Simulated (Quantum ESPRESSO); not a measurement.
**Energy of PtTe$_{2}$ along an even scaling of the cell**

System: PtTe$_{2}$ (3 atoms in the cell).
Method: Kohn-Sham DFT of a periodic cell, PBEsol, GBRV 1.5 PBEsol, no spin polarisation (Quantum ESPRESSO 7.5).

The 7 runs differ only in the geometry, by an even scaling of the cell at fixed fractional positions. The structure derives from an entry of the Crystallography Open Database.

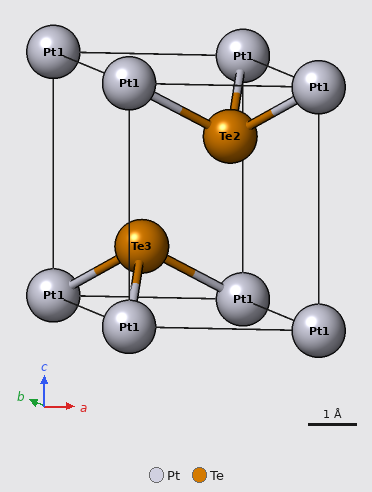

Figure 1. The structure of run 4 (ball-and-stick view of the cell of the calculation, seen slightly off an axis; atoms are numbered from 1 in the order of the input).

### Input of run 4
```
&CONTROL
  calculation = 'scf'
  prefix = 'pwscf'
  outdir = './tmp'
  pseudo_dir = './pseudo'
  tstress = .true.
  disk_io = 'nowf'
/
&SYSTEM
  ibrav = 0
  nat = 3
  ntyp = 2
  ecutwfc = 45
  ecutrho = 360
  nbnd = 21
  occupations = 'smearing'
  smearing = 'fd'
  degauss = 0.00367493
/
&ELECTRONS
  conv_thr = 6d-10
  electron_maxstep = 120
  mixing_beta = 0.5
/
ATOMIC_SPECIES
Pt   195.0840 pt_pbesol_v1.4.uspp.F.UPF
Te   127.6000 te_pbesol_v1.uspp.F.UPF
CELL_PARAMETERS angstrom
   4.0100000000    0.0000000000    0.0000000000
  -2.0050000000    3.4727618692    0.0000000000
   0.0000000000    0.0000000000    5.2010000000
ATOMIC_POSITIONS crystal
Pt     0.0000000000    0.0000000000    0.0000000000
Te     0.6666666667    0.3333333333    0.7500000000
Te     0.3333333333    0.6666666667    0.2500000000
K_POINTS automatic
8 8 5 0 0 0
```

Command:
```bash
OMP_NUM_THREADS=1 mpirun -n 2 pw.x -nk 2 -in pw.in > pw.out
```

Run 2 differs from it as follows:
```diff
-   4.0100000000    0.0000000000    0.0000000000
-  -2.0050000000    3.4727618692    0.0000000000
-   0.0000000000    0.0000000000    5.2010000000
+   3.9558041672    0.0000000000    0.0000000000
+  -1.9779020836    3.4258269012    0.0000000000
+   0.0000000000    0.0000000000    5.1307075994
```

### Results, with one run withheld

```tsv
run	volume per atom (Å³)	free energy per atom, from the lowest run given (meV)	pressure (GPa)
1	22.694	105.61	14.65
2	23.177	?	?
3	23.660	37.35	7.98
4	24.143	17.19	5.18
5	24.626	5.04	2.68
6	25.108	0.00	0.45
7	25.591	1.33	−1.53
```

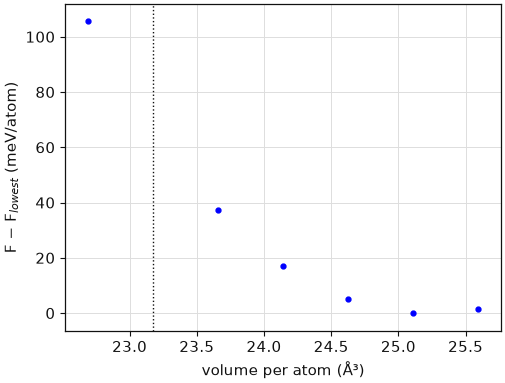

Figure 2. Free energy per atom of the runs given; the dotted line marks run 2.

Estimate the energy of run 2 from the others.

A cubic polynomial in V^(−2/3) (the Birch–Murnaghan form), fitted to the 6 runs given, misses them by at most 0.01 meV per atom. With x = V^(−2/3) − 0.11929 Å⁻², it reads F = 13.221 + 8794.1 x + 1.4537e+06 x² + 5.5288e+06 x³ (meV per atom). At run 2 it gives 66.46 meV per atom, and the run itself gives 66.45. The slope of the fit gives a pressure −dF/dV of 11.26 GPa there, and the run prints 11.13 GPa. The two needn't agree exactly: the fit is approximate, and the printed stress carries an error of its own. The fit has its minimum at 25.242 Å³ per atom, where V d²F/dV² gives 107 GPa. Cell shape and fractional positions are held, so this is the stiffness under even scaling; the relaxed bulk modulus wasn't computed and can be far lower in a crystal of layers, chains or molecules like this one.

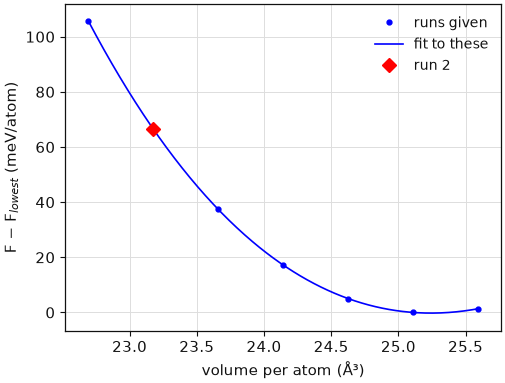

Figure 3. The fit and the withheld run.

### Some lines of the output (run 2)
```
[...]
     total energy              =    -263.20097973 Ry
     total energy              =    -263.47554947 Ry
     total energy              =    -263.48745267 Ry
     total energy              =    -263.48744903 Ry
     total energy              =    -263.48761706 Ry
     total energy              =    -263.48763636 Ry
     total energy              =    -263.48763786 Ry
     total energy              =    -263.48763815 Ry
     total energy              =    -263.48763816 Ry
     the Fermi energy is    12.0823 ev
!    total energy              =    -263.48763816 Ry
     The total energy is F=E-TS. E is the sum of the following terms:
     Computing stress (Cartesian axis) and pressure
          total   stress  (Ry/bohr**3)                   (kbar)     P=      111.27
```

Notes on the run: negative rho. Spin–orbit coupling is left out, which matters for Pt.

Timing: 7 timed runs behind this (PBEsol single point; inputs of 3 atoms) took 17 to 25 s of wall time each (median 21 s), on 2 MPI ranks of Intel Xeon 6975P-C (Granite Rapids). The hosts were shared with other jobs.
